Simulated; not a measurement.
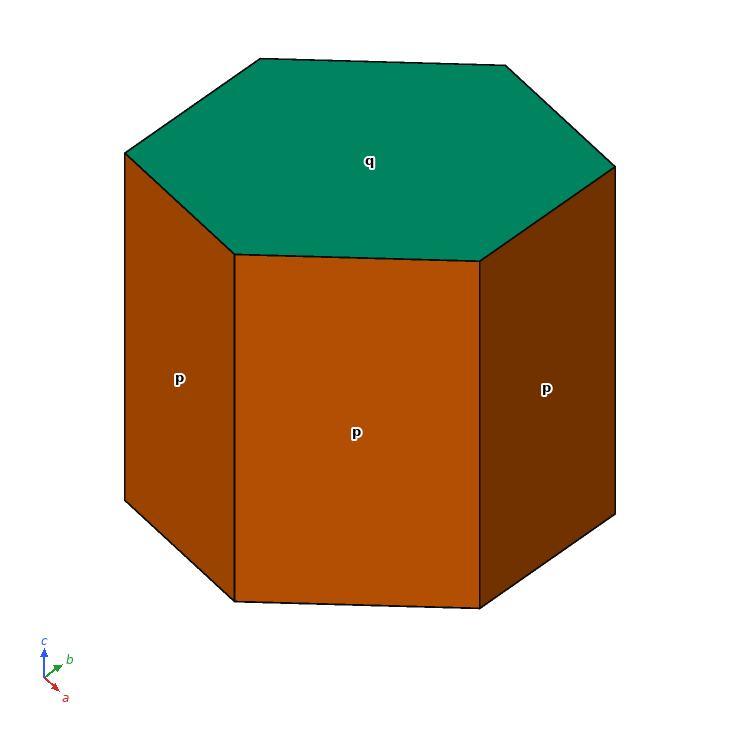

The shape was computed with the Donnay–Harker form of the Bravais–Friedel law: planes with larger spacing d grow more slowly and so show as larger faces; centring, glide planes and screw axes halve or divide d. Faces of one form share a colour. Cell of FeCo5: space group P-62m (No. 189), a = 4.328 Å, b = 4.328 Å, c = 4.075 Å, α = 90.00°, β = 90.00°, γ = 120.00°. Origin: the geometry relaxed with DFT PBE, scalar-relativistic, plane waves, PAW. Forms under 0.4 % of the area are left out. Forms are taken in the Laue class: a face and its opposite count as one form.

Question: Give the Miller indices of each colour.

Answer: orange (p): {100} (d = 3.75 Å, 65 % of the area); teal (q): {001} (d = 4.08 Å, 35 % of the area).

Run time: the PBE cell relaxation behind this (6 atoms in its input) needed 5.6 min on one thread of Intel Xeon Platinum 8488C (Sapphire Rapids), with a peak memory of 0.89 GiB. The host was shared, so the time is rough. The program was a development build.
